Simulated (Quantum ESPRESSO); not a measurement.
## WC: projected density-of-states run (part 2 of 2)

Continued. System: WC (P-6m2, 2 atoms in the cell). Method: Kohn-Sham DFT of a periodic cell, PBEsol, DFT+U, SSSP 1.3 efficiency PBE, no spin polarisation (Quantum ESPRESSO 7.5); cutoff 748.31 eV, 10×10×9 k-mesh, fermi-dirac of 0.05 eV. The structure derives from an entry of the Crystallography Open Database.

Geometry of the input (Å; fractional positions):
```
2.9065  0.0000  0.0000
-1.4532  2.5171  0.0000
0.0000  0.0000  2.8366
W  0.0000  0.0000  0.0000
C  0.6667  0.3333  0.5000
```

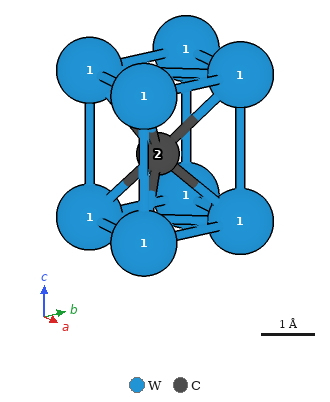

*The structure (ball-and-stick view of the cell of the calculation, seen slightly off an axis; atoms are numbered from 1 in the order of the input). An atom can appear more than once, as a periodic image.*

## What the program printed, continued
```
     =================== HUBBARD OCCUPATIONS ===================
     ------------------------ ATOM    1 ------------------------
     Tr[ns(  1)] =   4.54309
     eigenvalues:
       0.415  0.415  0.470  0.470  0.502
     eigenvectors (columns):
       0.000  0.000 -0.000  0.000  1.000
       0.395  0.919  0.000  0.000 -0.000
       0.919 -0.395  0.000 -0.000 -0.000
       0.000 -0.000  0.547  0.837 -0.000
       0.000 -0.000 -0.837  0.547 -0.000
     occupation matrix ns (before diag.):
       0.502 -0.000 -0.000 -0.000 -0.000
      -0.000  0.415 -0.000  0.000  0.000
      -0.000 -0.000  0.415 -0.000 -0.000
      -0.000  0.000 -0.000  0.470  0.000
      -0.000  0.000 -0.000  0.000  0.470

     Number of occupied Hubbard levels =    4.5431

          k = 0.0000 0.0000 0.0000 (   949 PWs)   bands (ev):

   -53.3457 -17.4033 -17.2926 -17.2926   6.1078  16.1461  17.2366  17.2366
    20.6781  23.9559  23.9559  26.2151  26.2151  26.9350  34.7854  37.1806
    37.1806  41.4313

          k = 0.0000 0.0000 0.1658 (   967 PWs)   bands (ev):

   -53.3408 -17.4956 -17.2847 -17.2847   6.4095  15.9894  17.3745  17.3745
    20.6559  23.0171  23.0171  26.7159  26.7159  27.1642  35.4560  37.2996
    37.2996  40.4846

          k = 0.0000 0.0000 0.3317 (   985 PWs)   bands (ev):

   -53.3286 -17.7235 -17.2646 -17.2646   7.2519  15.2071  17.7551  17.7551
    21.1894  21.6081  21.6081  26.7307  26.7307  27.7521  36.5298  38.4623
    38.4623  39.3799

          k = 0.0000 0.0000 0.4975 (   978 PWs)   bands (ev):

   -53.3147 -17.9736 -17.2416 -17.2416   8.4825  13.7720  18.2536  18.2536
    20.5402  20.5402  22.5875  25.9783  25.9783  28.6430  35.2823  40.0504
    40.9724  40.9724

          k = 0.0000 0.0000 0.6633 (   984 PWs)   bands (ev):

   -53.3056 -18.1319 -17.2266 -17.2266   9.8406  12.2297  18.6084  18.6084
    20.0296  20.0296  23.9589  25.2747  25.2747  29.9702  32.9963  37.9917
    43.3027  43.9786

          k = 0.0000 0.1682 0.0000 (   963 PWs)   bands (ev):

   -53.3400 -17.3927 -17.3754 -17.3113   6.3708  16.1990  16.9201  17.4818
    19.9998  23.8623  24.7162  25.6925  26.0338  27.6940  34.3449  37.7260
    38.1634  40.0422

          k = 0.0000 0.1682 0.1658 (   967 PWs)   bands (ev):

   -53.3352 -17.4845 -17.3664 -17.3032   6.6619  16.1213  16.9683  17.5971
    19.8517  22.8990  23.8005  26.3992  26.6755  27.9614  34.5220  37.7283
    38.3796  40.2061

          k = 0.0000 0.1682 0.3317 (   975 PWs)   bands (ev):

   -53.3230 -17.7105 -17.3449 -17.2828   7.4688  15.3449  17.2945  17.8952
    19.9773  21.5384  22.8608  26.6126  26.9451  28.5576  35.2040  38.6185
    39.1966  40.1165

          k = 0.0000 0.1682 0.4975 (   973 PWs)   bands (ev):

   -53.3092 -17.9585 -17.3204 -17.2594   8.6276  13.9065  17.8548  18.2072
    19.9825  20.6265  23.1716  25.9585  26.3952  29.4024  35.3907  38.6149
    40.8843  41.5908

          k = 0.0000 0.1682 0.6633 (   971 PWs)   bands (ev):

   -53.3001 -18.1157 -17.3043 -17.2441   9.8379  12.4890  18.3236  18.3492
    19.6142  20.3264  24.2852  25.2792  25.7930  30.5990  33.5495  37.7603
    42.6480  43.8317

          k = 0.0000 0.3364 0.0000 (   961 PWs)   bands (ev):

   -53.3252 -17.5875 -17.3647 -17.3599   7.0951  15.5381  17.0528  18.1536
    18.8555  23.6265  24.6531  25.6324  26.0034  29.2827  34.1658  38.8615
    39.1674  39.2155

          k = 0.0000 0.3364 0.1658 (   968 PWs)   bands (ev):

   -53.3205 -17.5784 -17.4532 -17.3515   7.3515  15.6622  16.8639  18.1727
    18.6897  22.7104  24.4933  26.1857  26.5118  29.6386  33.8527  38.5979
    38.9340  40.4874

          k = 0.0000 0.3364 0.3317 (   972 PWs)   bands (ev):

   -53.3084 -17.6776 -17.5499 -17.3301   8.0418  15.4016  16.5700  18.1377
    18.9581  21.6530  23.8285  26.6407  27.3323  30.2872  33.8347  39.1281
    39.1826  41.2217

          k = 0.0000 0.3364 0.4975 (   967 PWs)   bands (ev):

   -53.2946 -17.9191 -17.5226 -17.3057   8.9648  14.1935  17.1012  17.9131
    19.2462  21.2373  23.8347  26.3091  27.3262  31.0516  34.8620  38.0062
    40.5217  42.0953

          k = 0.0000 0.3364 0.6633 (   969 PWs)   bands (ev):

   -53.2856 -18.0728 -17.5041 -17.2897   9.7718  13.1886  17.6701  17.7159
    18.9766  21.2520  24.7547  25.6438  27.0095  31.9833  34.6833  37.0029
    41.3197  42.5187

          k = 0.0000 0.5046 0.0000 (   975 PWs)   bands (ev):

   -53.3068 -17.8411 -17.4194 -17.3299   8.0973  14.5546  17.3406  17.8828
    19.0487  23.3517  24.1229  25.2733  26.9641  30.3417  35.0983  37.7564
    38.8560  40.8571

          k = 0.0000 0.5046 0.1658 (   972 PWs)   bands (ev):

   -53.3021 -17.8296 -17.4167 -17.4106   8.2928  14.6232  16.9749  18.1115
    18.8126  22.8056  24.3659  26.1924  26.6430  30.8925  34.4281  37.5952
    40.1818  40.4448

          k = 0.0000 0.5046 0.3317 (   966 PWs)   bands (ev):

   -53.2901 -17.8012 -17.6308 -17.3881   8.7759  14.5639  16.5759  18.1683
    18.6577  22.4289  24.1271  26.9288  27.4653  31.5165  33.8214  38.0775
    39.6650  41.4933

          k = 0.0000 0.5046 0.4975 (   966 PWs)   bands (ev):

   -53.2764 -17.8711 -17.7641 -17.3624   9.3035  14.1612  16.7532  17.4514
    19.0679  22.5025  24.0982  27.0994  28.1822  31.8809  34.3945  38.1037
    39.3448  40.3600

          k = 0.0000 0.5046 0.6633 (   964 PWs)   bands (ev):

   -53.2675 -18.0197 -17.7438 -17.3456   9.6321  13.8566  17.0146  17.0743
    18.9874  22.6775  25.1114  26.4254  28.3516  32.6321  34.7563  37.1785
    38.6643  39.4584

          k = 0.0000 0.6727 0.0000 (   970 PWs)   bands (ev):

   -53.2917 -18.0398 -17.4671 -17.3017   9.0686  13.7986  17.1433  17.2568
    19.8232  23.1412  24.7313  25.1174  27.4024  30.4242  34.4338  37.6409
    39.8097  40.6398

          k = 0.0000 0.6727 0.1658 (   969 PWs)   bands (ev):

   -53.2870 -18.0270 -17.4579 -17.3867   9.1923  13.7828  16.5414  18.1330
    19.1872  23.3605  24.7185  25.7502  26.9734  31.1626  34.0830  37.4985
    40.2922  40.5162

          k = 0.0000 0.6727 0.3317 (   965 PWs)   bands (ev):

   -53.2751 -17.9943 -17.5971 -17.4345   9.4257  13.7012  16.4766  18.0424
    19.0596  23.6966  24.3035  27.0303  27.1319  31.8344  33.9004  37.4568
    39.0824  41.1006

          k = 0.0000 0.6727 0.4975 (   959 PWs)   bands (ev):

   -53.2616 -17.9573 -17.8288 -17.4078   9.5276  13.7753  16.6514  17.0867
    19.7599  24.0122  24.2944  27.4337  28.4872  31.4495  34.5165  37.3251
    37.6425  39.4928

          k = 0.0000 0.6727 0.6633 (   959 PWs)   bands (ev):

   -53.2528 -17.9770 -17.9321 -17.3903   9.4972  14.0312  16.5660  16.6117
    20.0105  24.2185  25.4004  27.1287  29.3280  31.4814  33.8863  36.7158
    37.1124  38.4654

          k = 0.0000-0.8409 0.0000 (   966 PWs)   bands (ev):

   -53.2858 -18.1144 -17.4852 -17.2909   9.5125  13.4919  16.9316  17.0420
    20.1270  23.0632  25.1040  25.4216  27.5046  30.1869  33.2870  38.5905
    39.9180  40.5057

          k = 0.0000-0.8409 0.1658 (   964 PWs)   bands (ev):

   -53.2811 -18.1010 -17.4758 -17.3752   9.6011  13.4311  16.3341  18.1148
    19.2825  23.8080  25.1088  25.4402  27.2161  30.8228  33.3588  38.3698
    39.6327  40.6738

          k = 0.0000-0.8409 0.3317 (   962 PWs)   bands (ev):

   -53.2693 -18.0670 -17.5840 -17.4521   9.7041  13.3474  16.3923  17.9749
    19.3219  24.4199  24.5114  26.7124  27.1244  31.4944  33.8631  37.6249
    38.5214  40.7532

          k = 0.0000-0.8409 0.4975 (   952 PWs)   bands (ev):

   -53.2559 -18.0283 -17.8141 -17.4251   9.6047  13.5818  16.5844  16.9533
    20.3128  24.4059  24.8302  27.2829  28.3776  31.2555  34.5329  36.5413
    36.8855  39.8475

          k = 0.0000-0.8409 0.6633 (   948 PWs)   bands (ev):

   -53.2471 -18.0032 -17.9604 -17.4073   9.4421  14.0113  16.4090  16.4388
    20.7828  24.9898  25.4822  27.3274  29.6483  30.7347  33.3143  35.5679
    36.8086  39.0580

          k = 0.1457 0.2523 0.0000 (   963 PWs)   bands (ev):

   -53.3298 -17.5167 -17.3733 -17.3511   6.8659  15.8137  16.9484  17.9120
    19.1667  23.6315  24.9345  25.7279  25.7377  28.8717  34.1400  38.4859
    39.0505  39.3400

          k = 0.1457 0.2523 0.1658 (   967 PWs)   bands (ev):

   -53.3250 -17.5094 -17.4611 -17.3427   7.1341  15.9675  16.7422  17.9119
    19.0583  22.6329  24.5646  26.0542  26.6311  29.1857  33.9319  38.0764
    39.3646  40.1618

          k = 0.1457 0.2523 0.3317 (   973 PWs)   bands (ev):

   -53.3129 -17.6874 -17.4817 -17.3215   7.8644  15.5438  16.5953  18.0224
    19.3065  21.4310  23.8045  26.4400  27.3282  29.8081  34.1359  38.3869
    40.0973  40.7252

          k = 0.1457 0.2523 0.4975 (   976 PWs)   bands (ev):

   -53.2991 -17.9313 -17.4550 -17.2973   8.8681  14.1488  17.1844  18.0654
    19.4476  20.9638  23.8314  25.9529  27.1678  30.5987  35.1688  37.7790
    41.0030  41.9946

          k = 0.1457 0.2523 0.6633 (   980 PWs)   bands (ev):

   -53.2901 -18.0861 -17.4373 -17.2814   9.8013  12.9865  17.5628  18.1938
    19.0879  20.9813  24.7109  25.3551  26.7076  31.6049  34.4113  37.1741
    41.6064  43.4954

          k = 0.1457 0.4205 0.0000 (   966 PWs)   bands (ev):

   -53.3133 -17.7346 -17.4197 -17.3420   7.7400  14.9387  17.3298  18.2249
    18.5941  23.2314  24.0726  25.4437  26.9345  30.2321  34.6020  38.5643
    38.6184  40.3911

          k = 0.1457 0.4205 0.1658 (   970 PWs)   bands (ev):

   -53.3085 -17.7241 -17.4294 -17.4109   7.9584  15.0994  17.0314  17.8130
    18.8971  22.3903  24.6214  26.0805  26.8216  30.6341  34.0765  38.1371
    39.2166  40.9331

          k = 0.1457 0.4205 0.3317 (   968 PWs)   bands (ev):

   -53.2965 -17.7012 -17.6418 -17.3884   8.5215  15.2435  16.1671  17.9279
    18.9490  21.8437  24.4930  26.4883  27.6810  31.1984  33.7271  38.2362
    39.2919  42.0528

          k = 0.1457 0.4205 0.4975 (   969 PWs)   bands (ev):

   -53.2828 -17.8873 -17.6630 -17.3628   9.2028  14.4228  16.4027  17.7303
    19.0381  22.0093  24.3821  26.3490  28.1555  31.8359  34.5467  37.3179
    40.3822  41.2362

          k = 0.1457 0.4205 0.6633 (   975 PWs)   bands (ev):

   -53.2738 -18.0381 -17.6431 -17.3460   9.7023  13.7554  16.5449  17.9219
    18.7414  22.2682  25.1135  25.8454  28.0239  32.6610  35.2032  36.3606
    38.5971  42.1150

          k = 0.1457 0.5887 0.0000 (   979 PWs)   bands (ev):

   -53.2965 -17.9454 -17.4884 -17.3105   8.7623  14.1311  17.2851  17.5074
    19.4418  22.8475  23.8177  25.4467  27.7426  30.7662  35.5481  36.9567
    39.2153  41.2900

          k = 0.1457 0.5887 0.1658 (   969 PWs)   bands (ev):

   -53.2918 -17.9332 -17.4791 -17.3959   8.9066  14.2244  16.7214  17.8498
    19.1911  22.5992  24.5606  25.8562  27.3319  31.3567  34.7376  37.0729
    39.5390  41.5614

          k = 0.1457 0.5887 0.3317 (   963 PWs)   bands (ev):

   -53.2799 -17.9023 -17.6076 -17.4554   9.2233  14.2868  16.3318  17.7001
    19.0123  22.9401  24.6810  26.6741  27.6568  31.8361  34.0679  37.3160
    39.0508  41.8799

          k = 0.1457 0.5887 0.4975 (   958 PWs)   bands (ev):

   -53.2663 -17.8705 -17.8372 -17.4283   9.4843  14.1904  16.1426  17.4070
    19.2824  23.5295  24.5946  26.9726  28.7219  31.6698  34.4381  36.9133
    38.5108  40.0703

          k = 0.1457 0.5887 0.6633 (   958 PWs)   bands (ev):

   -53.2574 -17.9901 -17.8426 -17.4106   9.5877  14.2005  15.7190  17.7198
    19.2106  23.9301  25.3770  26.6207  29.1968  32.1184  34.4285  35.7171
    37.4590  39.8535

          k = 0.1457 0.7568 0.0000 (   968 PWs)   bands (ev):

   -53.2860 -18.0726 -17.5306 -17.2909   9.5360  13.6272  16.9094  17.1286
    20.0874  22.6191  24.2681  25.3692  28.0771  30.9490  34.0800  38.0877
    40.3019  40.3058

          k = 0.1457 0.7568 0.1658 (   964 PWs)   bands (ev):

   -53.2814 -18.0594 -17.5210 -17.3751   9.6134  13.6489  16.3583  17.8549
    19.3322  23.3064  24.6147  25.5311  27.6541  31.5228  33.8740  37.9218
    39.5954  40.9172

          k = 0.1457 0.7568 0.3317 (   965 PWs)   bands (ev):

   -53.2695 -18.0261 -17.5840 -17.4964   9.7089  13.6505  16.3693  17.4987
    19.3357  24.0893  24.7488  26.4917  27.4762  31.9510  33.8998  37.3881
    38.5272  40.9083

          k = 0.1457 0.7568 0.4975 (   953 PWs)   bands (ev):

   -53.2561 -17.9883 -17.8140 -17.4685   9.6428  13.8162  16.0387  17.2874
    19.9815  24.5322  25.0380  27.0213  28.6284  31.3413  34.3560  35.8273
    38.0692  39.5308

          k = 0.1457 0.7568 0.6633 (   955 PWs)   bands (ev):

   -53.2473 -17.9642 -17.9597 -17.4503   9.5155  14.2064  15.2928  17.5921
    20.2511  25.2308  25.5630  27.1060  29.7977  30.7911  33.5895  34.4259
    38.2606  38.5344

          k = 0.2913 0.5046 0.0000 (   977 PWs)   bands (ev):

   -53.2985 -17.8822 -17.5249 -17.3138   8.6609  14.3220  17.3491  17.6502
    19.1830  22.5629  23.4156  25.5803  28.0911  31.0430  35.5928  37.2677
    38.8903  41.2644

          k = 0.2913 0.5046 0.1658 (   968 PWs)   bands (ev):

   -53.2937 -17.8704 -17.5153 -17.3994   8.8104  14.5354  16.7690  17.5405
    19.3063  22.0804  24.5001  25.9094  27.7187  31.4699  34.8109  37.1679
    39.0139  42.1452

          k = 0.2913 0.5046 0.3317 (   955 PWs)   bands (ev):

   -53.2818 -17.8408 -17.6114 -17.4910   9.1536  15.0151  15.6905  17.5562
    19.0136  22.6116  25.0310  26.4786  27.9220  31.7277  34.1606  37.2006
    38.7540  42.5870

          k = 0.2913 0.5046 0.4975 (   967 PWs)   bands (ev):

   -53.2682 -17.8501 -17.8017 -17.4633   9.4782  14.7403  15.5096  17.4842
    19.0913  23.4330  25.0341  26.4361  28.8878  31.7911  34.3404  36.7494
    38.1476  41.0093

          k = 0.2913 0.5046 0.6633 (   960 PWs)   bands (ev):

   -53.2593 -17.9952 -17.7827 -17.4451   9.6486  14.4115  15.3341  18.0735
    18.8477  23.9547  25.4966  26.1631  29.2194  32.4720  34.5246  35.6351
    36.5177  41.5289

          k = 0.2913 0.6727 0.0000 (   959 PWs)   bands (ev):

   -53.2864 -17.9838 -17.6251 -17.2910   9.5724  13.8859  16.8098  17.2834
    20.1129  22.0106  23.1398  25.3115  28.9116  31.8913  35.6709  37.3281
    39.9234  40.7669

          k = 0.2913 0.6727 0.1658 (   963 PWs)   bands (ev):

   -53.2817 -17.9713 -17.6149 -17.3751   9.6321  14.1069  16.3118  17.3401
    19.6331  22.3420  24.1894  25.5025  28.4938  32.3184  34.8221  37.2782
    39.3698  41.5944

          k = 0.2913 0.6727 0.3317 (   960 PWs)   bands (ev):

   -53.2699 -17.9395 -17.5897 -17.5829   9.7171  14.4129  15.8912  16.9871
    19.3284  23.4948  25.0187  26.4847  28.0429  32.3255  33.9976  36.9971
    38.7091  41.0244

          k = 0.2913 0.6727 0.4975 (   961 PWs)   bands (ev):

   -53.2563 -17.9036 -17.8135 -17.5592   9.7070  14.3266  15.4399  17.3857
    19.5075  24.6343  25.3900  26.8520  28.9415  31.3310  33.9102  35.9483
    38.0345  39.9367

          k = 0.2913 0.6727 0.6633 (   952 PWs)   bands (ev):

   -53.2475 -17.9605 -17.8791 -17.5397   9.6452  14.3307  14.8550  18.2960
    19.4634  25.4055  25.8479  26.7507  30.0177  30.9290  33.3919  34.3346
    37.0250  40.3935

          k = 0.2913 0.8409 0.0000 (   966 PWs)   bands (ev):

   -53.2818 -18.0189 -17.6665 -17.2822   9.9883  13.7311  16.4630  17.1603
    20.5973  21.8019  23.4383  24.5942  29.1874  32.8541  34.9111  37.7483
    40.2390  40.8176

          k = 0.2913 0.8409 0.1658 (   962 PWs)   bands (ev):

   -53.2771 -18.0061 -17.6560 -17.3658   9.9979  13.9377  16.1189  17.1905
    19.7404  23.0289  23.7471  25.0447  28.7780  33.1815  34.3712  37.5845
    39.4283  40.9628

          k = 0.2913 0.8409 0.3317 (   964 PWs)   bands (ev):

   -53.2653 -17.9736 -17.6295 -17.5730   9.9540  14.1293  16.2535  16.5074
    19.5616  23.8950  24.9229  26.2994  28.1050  32.6724  34.1363  37.0075
    38.1969  40.5723

          k = 0.2913 0.8409 0.4975 (   959 PWs)   bands (ev):

   -53.2518 -17.9367 -17.8018 -17.5987   9.8026  14.0339  15.4887  17.4119
    19.8540  24.5215  26.0527  27.0912  28.6080  31.2705  33.9411  35.3187
    38.2716  39.3479

          k = 0.2913 0.8409 0.6633 (   965 PWs)   bands (ev):

   -53.2430 -17.9471 -17.9127 -17.5788   9.6570  14.0138  14.8947  18.3797
    20.0032  25.1575  26.7749  27.1034  29.9903  30.3497  32.9343  33.8382
    37.2986  39.8432

          k = 0.4370 0.7568 0.0000 (   956 PWs)   bands (ev):

   -53.2803 -17.9411 -17.7767 -17.2789  10.1754  13.8918  16.1436  17.2107
    21.1734  21.4377  22.7022  24.1766  29.7081  34.1243  35.9259  36.9311
    40.2465  41.2233

          k = 0.4370 0.7568 0.1658 (   966 PWs)   bands (ev):

   -53.2756 -17.9288 -17.7654 -17.3623  10.1488  14.2920  15.8021  16.8881
    20.1234  22.5675  23.5787  24.6440  29.3676  34.2431  35.0615  36.9634
    39.0355  41.4528

          k = 0.4370 0.7568 0.3317 (   964 PWs)   bands (ev):

   -53.2637 -17.8976 -17.7369 -17.5690  10.0490  14.6904  15.7010  16.2711
    19.7111  23.4135  25.2601  26.0161  28.6829  32.8499  34.6542  36.6867
    37.9579  40.4519

          k = 0.4370 0.7568 0.4975 (   963 PWs)   bands (ev):

   -53.2503 -17.8623 -17.7969 -17.7044   9.8860  14.0511  15.4390  17.4005
    19.7534  24.2512  26.4953  27.4926  28.5718  31.0523  33.8726  35.2325
    38.2646  39.2453

          k = 0.4370 0.7568 0.6633 (   958 PWs)   bands (ev):

   -53.2415 -17.9421 -17.8390 -17.6831   9.7546  13.6289  15.1336  18.6737
    19.8176  24.9335  26.9765  27.6856  29.9266  30.1785  32.4360  34.2332
    36.5617  40.4866

     the Fermi energy is    20.5971 ev

!    total energy              =    -176.73508933 Ry
     estimated scf accuracy    <          1.4E-11 Ry
     smearing contrib. (-TS)   =      -0.00014064 Ry
     internal energy E=F+TS    =    -176.73494869 Ry

     The total energy is F=E-TS. E is the sum of the following terms:
     one-electron contribution =     -10.51287581 Ry
     hartree contribution      =      17.01000993 Ry
     xc contribution           =     -45.56815455 Ry
     ewald contribution        =    -132.02264865 Ry
     Hubbard energy            =       0.27201792 Ry
     one-center paw contrib.   =      -5.91329752 Ry

     convergence has been achieved in  11 iterations

     negative rho (up, down):  6.674E-02 0.000E+00

     Forces acting on atoms (cartesian axes, Ry/au):

     atom    1 type  1   force =     0.00000000    0.00000000    0.00000000
     atom    2 type  2   force =     0.00000000    0.00000000    0.00000000

     Total force =     0.000000     Total SCF correction =     0.000000

     Computing stress (Cartesian axis) and pressure

     negative rho (up, down):  6.674E-02 0.000E+00
          total   stress  (Ry/bohr**3)                   (kbar)     P=      -15.44
  -0.00006890  -0.00000000   0.00000000          -10.14       -0.00        0.00
  -0.00000000  -0.00006890   0.00000000           -0.00      -10.14        0.00
   0.00000000   0.00000000  -0.00017715            0.00        0.00      -26.06

=------------------------------------------------------------------------------=
   JOB DONE.
=------------------------------------------------------------------------------=
```

## Summary

| quantity | value |
| --- | --- |
| outcome | converged |
| space group (tolerance 0.01 Å) | P-6m2 (187) |
| electrons treated | 18 |
| free energy | −2404.6034 eV |
| Fermi energy | 20.597 eV |
| gap on the k-point mesh | none (metallic) |
| pressure | −1.54 GPa |
| largest force (length of the vector) | under 0.001 eV/Å |
| hardware | 1 thread of Arm Neoverse V1, 24 GiB of memory available, shared host |
| wall time | 67 s |
| peak memory | 0.21 GiB |

Further notes kept with the run: potentials made for another functional. Notes on the run: negative rho. Points of doubt noted for this run: potentials made for another functional. Spin–orbit coupling is left out, which matters for W.
